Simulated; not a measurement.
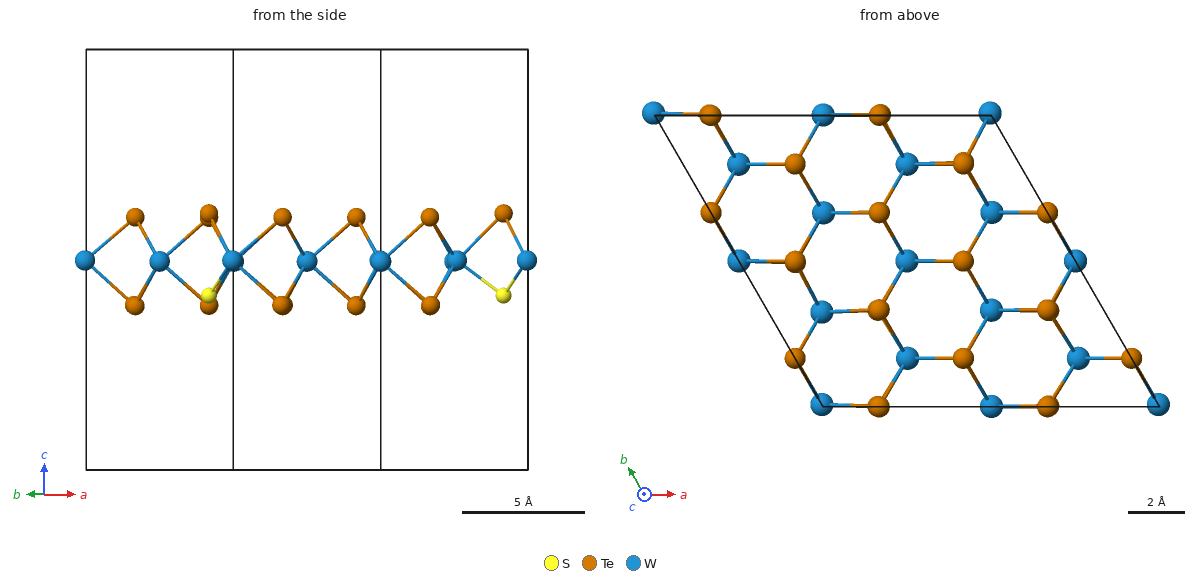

A ball-and-stick picture of a periodic sheet, seen from the side and from above. The surface normal points up in side views; the box is the simulation cell.

The cell holds 23 Te, 12 W, 1 S.

> Estimate the thickness.

About 3.8 Å from the lowest to the highest atom, with about 14 Å of vacuum to the next image.

> How do the atoms link up?

S is linked to three W in a trigonal pyramidal arrangement at about 2.4 Å. Te is coordinated by three W in a trigonal pyramidal arrangement at about 2.7 Å. W takes three kinds of site: three a cell with five Te and one S in a distorted trigonal prismatic arrangement (about 2.7 Å to Te, 2.4 Å to S); six a cell with six Te in a trigonal prismatic arrangement at about 2.7 Å; three a cell with six Te in a trigonal prismatic arrangement at about 2.7 Å. Not all metal-metal contacts are counted. The bonds build Te23W12S layers parallel to the surface.

The initial geometry was a structure listed in the Materials Project, repeated into a supercell with a point defect put in. The atoms were relaxed in a fixed cell with DFT PBE+D3(BJ), scalar-relativistic, plane waves, PAW.

The PBE+D3(BJ) relaxation behind this (36 atoms in its input) took 7.6 min of wall time on 4 threads of Intel Xeon 6975P-C (Granite Rapids), with a peak memory of 8 GiB. The command was `dft run input.yaml --threads 4 --pin off --max-ram 10240MiB --backend cpu --events-out ev --progress --plain --runs-dir out`. The host was shared with other jobs. The program was a development build.
